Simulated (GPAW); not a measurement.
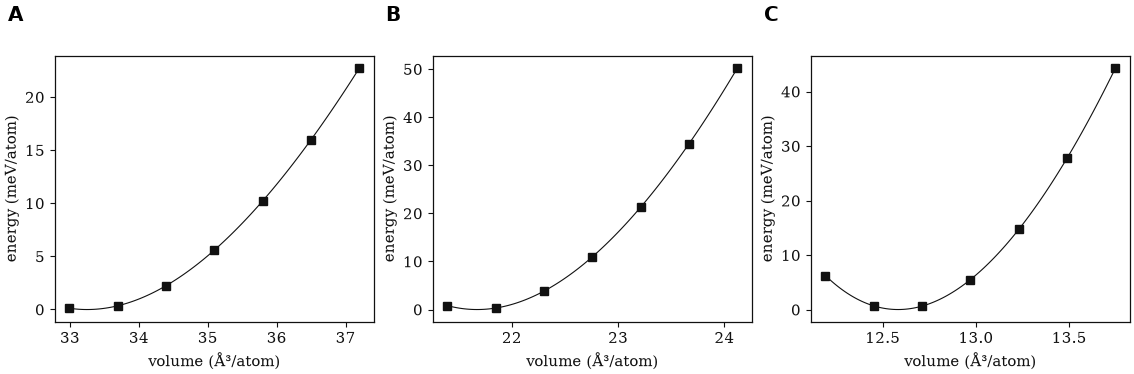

Each panel shows the energy against volume for one of these solids: CdO, Fm-3m (No. 225); RbCl, Fm-3m (No. 225); ZnSe, F-43m (No. 216).

Method: PAW DFT in plane waves, on a grid or in atomic orbitals, no spin polarisation; energies at scaled volumes of the given cell, shape and fractions fixed, counted from the fit's minimum, third-order Birch-Murnaghan fit (GPAW 26.7.0). Level: PBEsol with D3(BJ).

Match the panels to the solids.

A is RbCl (energy from 0.12 meV/atom to 22.72 meV/atom, V0 33.25 Å³/atom, B0 19.5 GPa); B is ZnSe (energy from 0.30 meV/atom to 50.23 meV/atom, V0 21.67 Å³/atom, B0 70.8 GPa); C is CdO (energy from 0.62 meV/atom to 44.32 meV/atom, V0 12.58 Å³/atom, B0 156 GPa).

Cost: 3 timed runs behind this (PBEsol+D3(BJ) equation of state; inputs of 2 atoms) took 84 s to 2.1 min of wall time each, on one thread of Arm Neoverse V1 or Arm Neoverse V2. The hosts were shared, so the times are rough.
